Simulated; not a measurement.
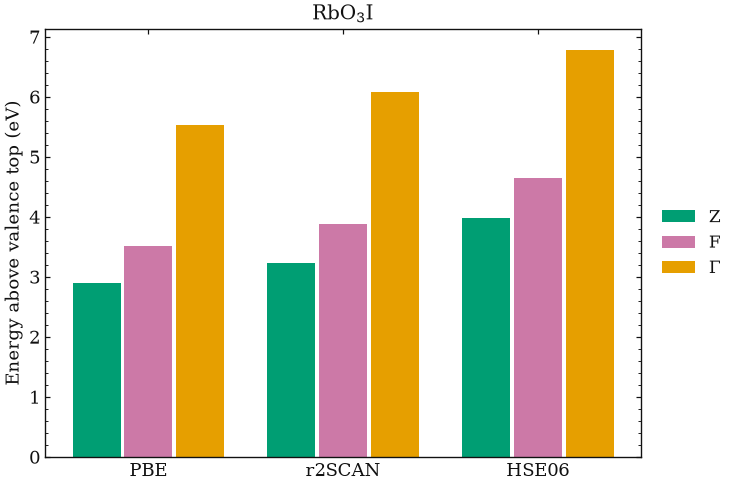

Lowest conduction level at each named k point, counted from the valence-band top at Z, by several methods on one cell of RbO₃I, space group R3m, 5 atoms in the primitive cell, relaxed with r2SCAN; a = 6.404 Å, c = 7.908 Å (hexagonal axes). All runs are without spin-orbit coupling and carry no moments. The names follow the standardised cell of this lattice; in reduced coordinates of the cell that was run, Z is (0.5, 0.5, 0.5) and F is (0.5, 0, 0.5).

**Does HSE06 shift these levels rigidly from PBE?**

The shifts are +1.09 eV at Z, +1.13 eV at F and +1.26 eV at Γ, and at points that aren't plotted +1.22 eV (L): over the named points that both runs hold, a spread of 0.16 eV on a mean of 1.17 eV, so one shift describes them well.

**How do the methods rank at Z?**

From low to high: PBE 2.89, r2SCAN 3.23, HSE06 3.98 eV.

**Do the methods agree on which of these conduction levels is lowest?**

Yes: all put it at Z.

| method | program | Z (eV) | F (eV) | Γ (eV) |
| --- | --- | --- | --- | --- |
| PBE | unnamed code | 2.89 | 3.51 | 5.52 |
| r2SCAN | unnamed code | 3.23 | 3.87 | 6.07 |
| HSE06 | unnamed code | 3.98 | 4.64 | 6.78 |

Settings. PBE: built-in PAW set, 6×6×6 k mesh, 420 eV cutoff, Fermi-Dirac smearing of 0.02 eV. r2SCAN: built-in PAW set, 6×6×6 k mesh, 500 eV cutoff, fixed occupations. HSE06: built-in PAW set, 4×4×4 k mesh, 420 eV cutoff, fixed occupations.

Spin-orbit coupling is left out, which matters for I. The cell comes from a database of computed structures, and whether it is the stable form of this composition wasn't checked. LDA, GGA and most meta-GGA functionals understate gaps. r2SCAN and HSE06: the PAW data sets were made with another functional. HSE06: the k mesh is thin for exact exchange. The names follow the standardised cell of this lattice; in reduced coordinates of the cell that was run, L is (0.5, 0, 0).

Wall time of the runs with 5 atoms in the input: PBE single point, 2.5 s; r2SCAN single point, 6.7 s; HSE06 single point, 45 s. They ran on 4 threads of Arm Neoverse V2. Launch command: `dft run input.yaml --threads 4 --pin off --max-ram 4608MiB --backend cpu --events-out ev --progress --plain --runs-dir out`. The times give a sense of scale, and aren't a controlled comparison. The hosts were shared, and the program was a development build.
